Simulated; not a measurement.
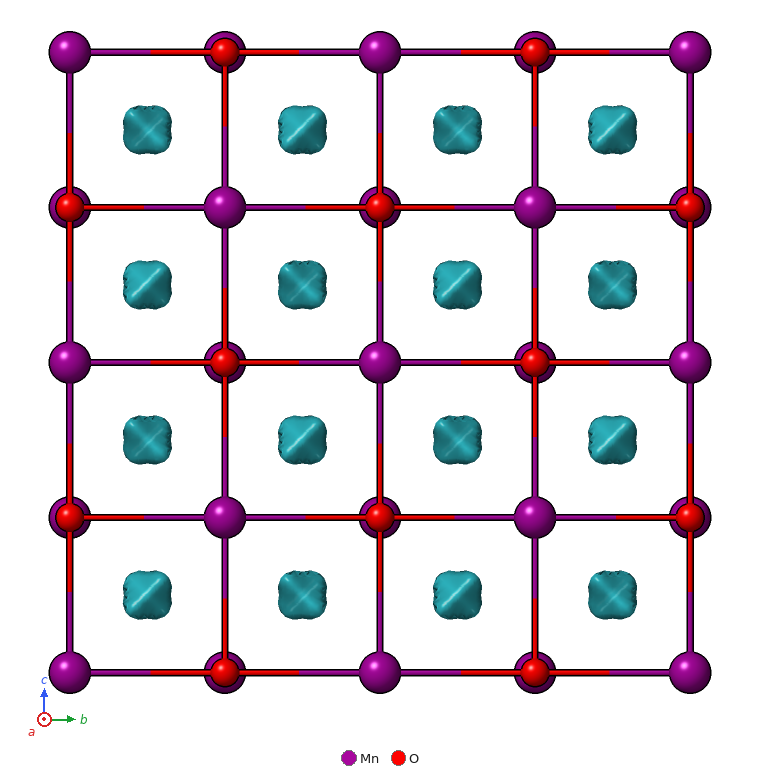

The teal surface encloses the points that the centre of a probe sphere of radius 0.45 Å can occupy in MnO in space group Fm-3m, computed on a grid of about 0.12 Å (2×2×2 cells shown, view along the a axis; pale faces close the region where the box cuts it).

The atoms' radii are Shannon crystal radii (six-coordinate where tabulated): Mn 0.97 Å, O 1.26 Å.

Source of the atomic positions: a calculation's input that goes back to an entry of the Crystallography Open Database (an earlier step may have relaxed or displaced it).

```yaml
crystal:
  lattice:
    - [4.44266, 0.00000, 0.00000]
    - [0.00000, 4.44266, 0.00000]
    - [0.00000, 0.00000, 4.44266]
  atoms:
    - { symbol: Mn, position: [0.00000, 0.00000, 0.00000] }
    - { symbol: O, position: [0.50000, 0.00000, 0.00000] }
    - { symbol: Mn, position: [0.00000, 0.50000, 0.50000] }
    - { symbol: O, position: [0.50000, 0.50000, 0.50000] }
    - { symbol: Mn, position: [0.50000, 0.00000, 0.50000] }
    - { symbol: O, position: [0.00000, 0.00000, 0.50000] }
    - { symbol: Mn, position: [0.50000, 0.50000, 0.00000] }
    - { symbol: O, position: [0.00000, 0.50000, 0.00000] }
```

Question: Describe the connectivity of the accessible space.

Answer: They are isolated pockets that do not connect across cells.

Question: What share of the cell can the probe's centre reach?

Answer: About 1.7 % of the volume (1.5 Å³ of 87.7 Å³).

Question: Give the largest included and the largest free sphere.

Answer: The largest sphere that fits anywhere has a diameter of 1.33 Å; the largest that can travel through the crystal, about 0.7 Å.

Question: How does the connectivity change as the probe shrinks?

Answer: Below a radius of about 0.33 Å the space forms a three-dimensional network. These are grid estimates, good to about 0.05 Å.

Time and hardware: a run of the calculation behind this (2 atoms in its input, 2 SCF iterations) took 21 s (wall time) on one thread of Arm Neoverse V2. The command was `dft run input.yaml --threads 1 --pin off --max-ram 2560MiB --backend cpu --events-out ev --progress --plain --runs-dir out`. The host was shared with other jobs. The program was a development build.
